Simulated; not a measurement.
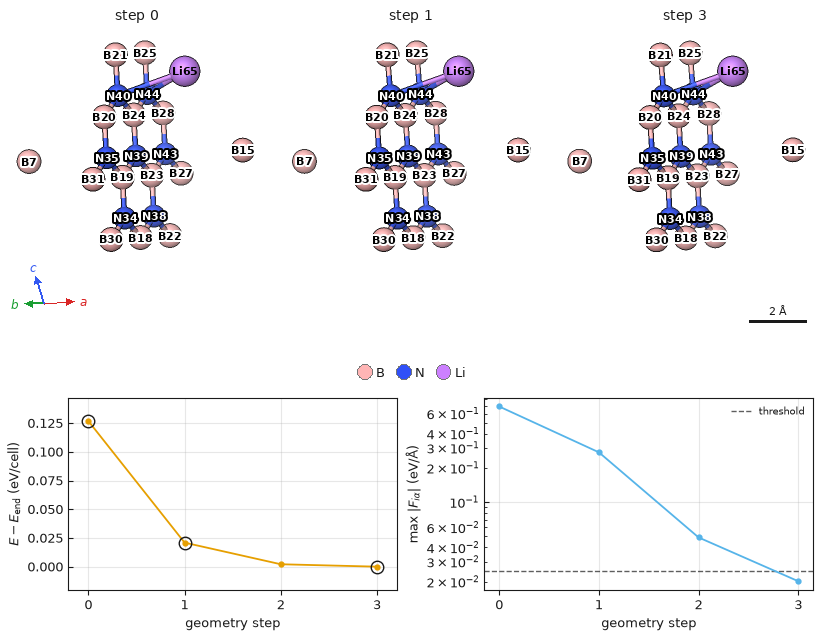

Frames of a relaxation of a defect cell of composition LiB₃₂N₃₂ (coarse preliminary run), marked on the history of the run. The picture is a ball-and-stick view of the atoms within 4.2 Å of the atom that moves most (axes of the cell of the calculation), seen from a free direction.

Case: Li interstitial, charge +0, atoms relaxed at the host's cell.

Method: DFT PBE, scalar-relativistic, plane waves, PAW. Settings: plane-wave cutoff 420 eV; k-point mesh 1 × 1 × 1; occupations gaussian; smearing width 0.01 eV; collinear spin; atoms relaxed in a fixed cell; force threshold 0.025 eV/Å; at most 45 steps.

What happens along the run?

Answer. The energy falls by 0.127 eV per cell of the calculation in 3 geometry steps. The largest force component goes from 0.69 to 0.02 eV/Å. The largest moves, 0.12 Å, are those of N39 and N50. N39 goes roughly along [−1 1 0]. Largest moves by element: N 0.12 Å, B 0.12 Å. Li stays in place. The cell stays as it was. Among the contacts that change: N40–Li65 2.541 → 2.602 Å, B20–N40 1.450 → 1.462 Å, B24–N39 1.450 → 1.441 Å. Cost: 35 s on 4 threads of Arm Neoverse V2, on a shared host, peak memory 1.2 GiB. From step 0 to 1: B atoms move most (0.09 Å), energy −0.106 eV per cell of the calculation. From step 1 to 3: N atoms move most (0.06 Å), energy −20.9 meV per cell of the calculation.

```tsv
step	E − E(0), meV/atom	largest force component, eV/Å
0	0.00	0.6930
1	-1.63	0.2742
2	-1.92	0.0490
3	-1.95	0.0202
```
